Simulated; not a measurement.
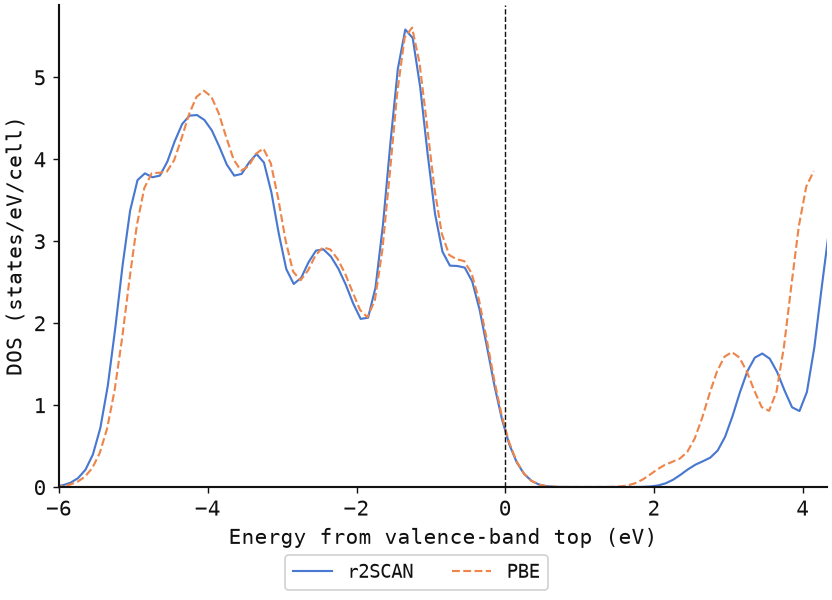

Total densities of states of cubic perovskite-type CaTiO₃, space group Pm-3m, 5 atoms in the cell, relaxed with r2SCAN, then under −3.07 % hydrostatic strain (cubic a = 3.734 Å), by two methods on the same cell. The DOS curves are built from the levels of the k mesh with Gaussians 0.55 eV wide, which also blur the band edges; ripples of that width can come from the mesh. Each is counted from its own valence-band top.

### What changes from one method to the other?

r2SCAN gives a gap of 2.51 eV and PBE gives a gap of 2.09 eV.

Settings. r2SCAN: built-in PAW set, no spin polarisation, no spin-orbit coupling, 6×6×6 k mesh, 500 eV cutoff, fixed occupations. PBE: built-in PAW set, no spin polarisation, no spin-orbit coupling, 6×6×6 k mesh, 420 eV cutoff, Fermi-Dirac smearing of 0.02 eV.

Gaps are the smallest over all k points computed. The cell is at 26 GPa in PBE and 22 GPa in r2SCAN. LDA, GGA and most meta-GGA functionals understate gaps. CaTiO3 is cubic only at high temperature; at room temperature it is distorted. r2SCAN: the PAW data sets were made with another functional.

Wall time of the runs with 5 atoms in the input: PBE single point, 1.5 s; r2SCAN single point, 3.2 s. They ran on 4 threads of Arm Neoverse V2. This isn't a like-for-like benchmark. The hosts were shared, so the times are rough. The program was a development build.
